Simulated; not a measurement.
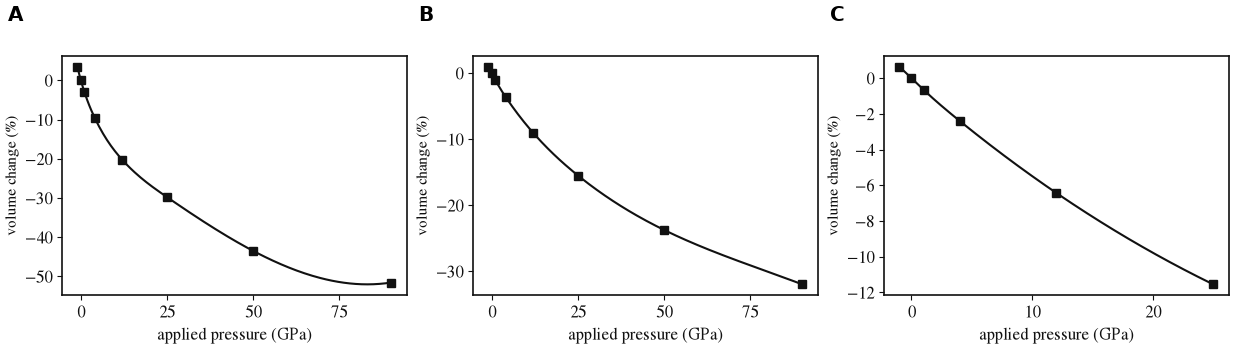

Each panel shows the volume change against applied pressure for one of these solids: SrPb, Cmcm (No. 63), 35.4 Å³/atom; Ti₅Al₂C₃, R-3m (No. 166), 12.9 Å³/atom; YS, Fm-3m (No. 225), 20.4 Å³/atom.

How it was computed, with an electronic-structure code: volume, enthalpy and cell of a crystal along a series of hydrostatic pressures at zero temperature, keeping its symmetry; changes are against the given cell; the k mesh follows the cell and the gap; plane waves with PAW datasets, Γ-centred k mesh; energies extrapolated to zero smearing. Level: PBEsol, no spin polarisation.

**Match the panels to the solids.**

A is SrPb (volume change from −51.56 % to 3.43 %); B is YS (volume change from −31.97 % to 0.94 %); C is Ti₅Al₂C₃ (volume change from −11.55 % to 0.63 %).

For SrPb, limits of the calculation: far from the equilibrium volume.

For YS, limits of the calculation: far from the equilibrium volume; no spin polarisation, a magnetic state may lie lower; odd electron count without spin.

Timing: 22 timed runs behind this (inputs of 2 to 10 atoms) took 6.7 s to 11 min of wall time each (median 3.4 min), on 1 to 2 threads of various AMD EPYC and Arm Neoverse processors. The hosts were shared, and the program was a development build.
